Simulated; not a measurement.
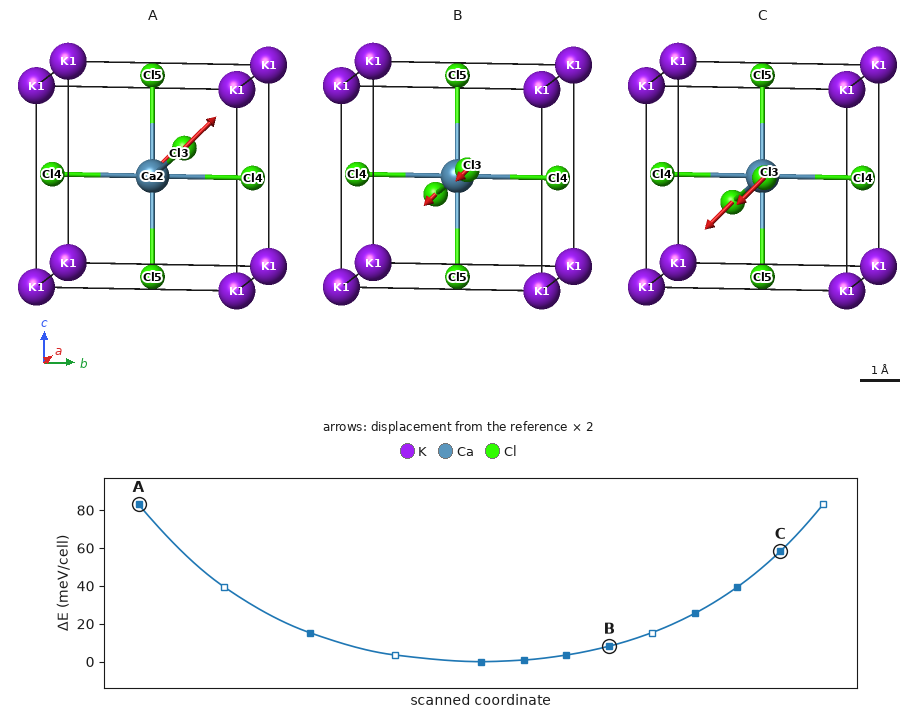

A scan of crystalline KCaCl$_{3}$ (Pm-3m) along one coordinate. Hollow markers are points alike by symmetry, not computed again. The picture is a ball-and-stick view of the cell of the calculation, seen along the a axis, with a slight tilt. Red arrows: displacements from the reference.

These are results of DFT PBEsol, scalar-relativistic, plane waves, PAW, not measurements. Set-up: plane-wave cutoff 420 eV; k-point mesh 4 × 4 × 4; occupations gaussian; smearing width 0.05 eV; no spin polarisation. Energies (free energies at the smearing named) are counted from the relaxed crystal.

What is being scanned?

Cl3 (one in each cell of 5 atoms) is moved towards the nearest copy of atom 1 (K) at 3.752 Å, all else fixed. In the frames the displacement is −0.60 Å (A), 0.225 Å (B), 0.525 Å (C). Of the computed points the lowest is at the displacement 0.00 Å, 0.0 meV/cell. The curvature at zero is about 0.31 eV/Å². The well is symmetric. The distortion takes the space group from Pm-3m to Amm2.

Time and hardware: 9 of the runs behind this (PBEsol single point; inputs of 5 atoms) needed 14 to 19 s of wall time each (median 16 s), on one thread of Intel Xeon at 2.5 GHz (Skylake/Cascade Lake). The hosts were shared, so the times are rough. The program was a development build.
